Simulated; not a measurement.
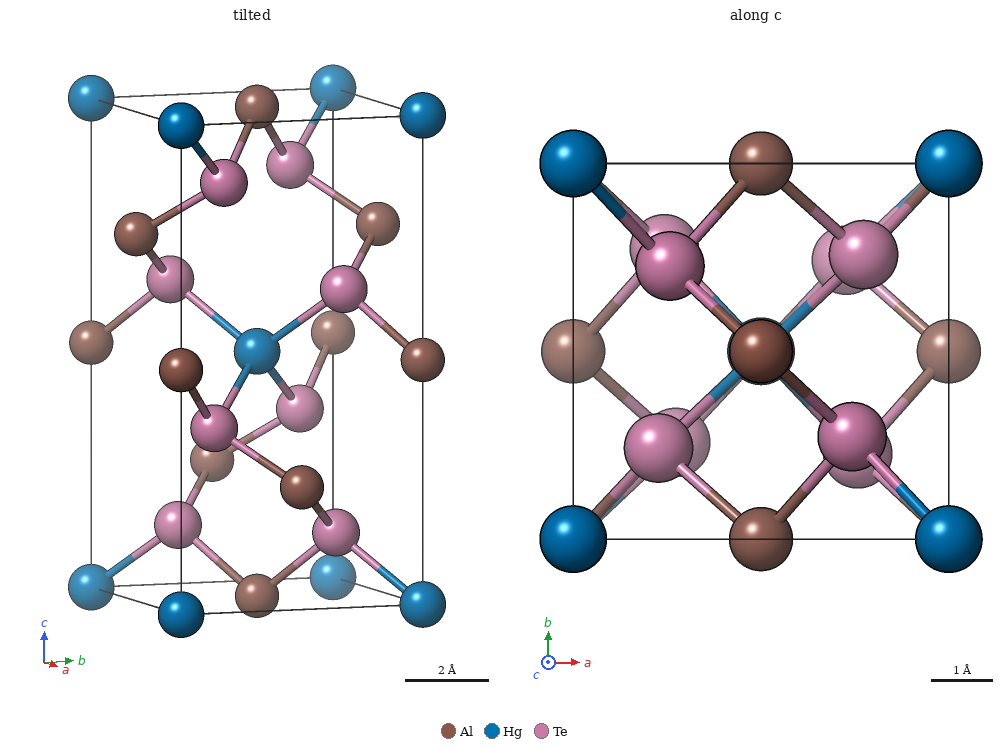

Figure: ball-and-stick view slightly off an axis and along the c axis. The parallelepiped is the conventional unit cell.

Al2HgTe4, space group I-4 (No. 82), a = 6.231 Å, b = 6.231 Å, c = 11.894 Å, α = 90.00°, β = 90.00°, γ = 90.00°. The structure comes from a structure as deposited in the Crystallography Open Database. Earlier steps of the study may have refined or changed the cell and positions. It went into a calculation with the program.

This one geometry was computed with an electronic-structure code (DFT, plane waves, PAW) at five levels of theory: r2SCAN, HSE06, PBE0, PBE and PBE with spin-orbit coupling. It was relaxed beforehand with r2SCAN.

Question: How does the band gap change with the level of theory?

Answer: PBE with spin-orbit coupling: a gap of 0.93 eV, direct; PBE: a gap of 1.19 eV, direct; r2SCAN: a gap of 1.55 eV, direct; HSE06: a gap of 1.92 eV, direct; PBE0: a gap of 2.54 eV, direct.

Question: Collect the results in a table.

Answer:
| level | cutoff (eV) | k-mesh of the run's cell | gap (eV) | pressure (GPa) |
| --- | --- | --- | --- | --- |
| r2SCAN | 500 | 6×6×6 | 1.55 | 0.0 |
| HSE06 | 420 | 4×4×4 | 1.92 | -0.3 |
| PBE0 | 420 | 4×4×4 | 2.54 | -0.4 |
| PBE | 420 | 6×6×6 | 1.19 | 1.1 |
| PBE with spin-orbit coupling | 420 | 6×6×6 | 0.93 | 1.0 |

Gaps are taken on the k-mesh or band path of each run.

Time and hardware: 5 timed runs behind this (inputs of 7 atoms) took 5.8 to 76 s of wall time each (median 32 s), on 2 threads of AMD EPYC 7R13 (Zen 3), plus one NVIDIA H100 GPU for 3 of the runs. Among them: PBE band structure, 31 s on 2 threads; PBE0 single point, 76 s on one NVIDIA H100 GPU, with 2 threads. Each time covers all that its run computed. The hosts were shared with other jobs. The program was a development build.
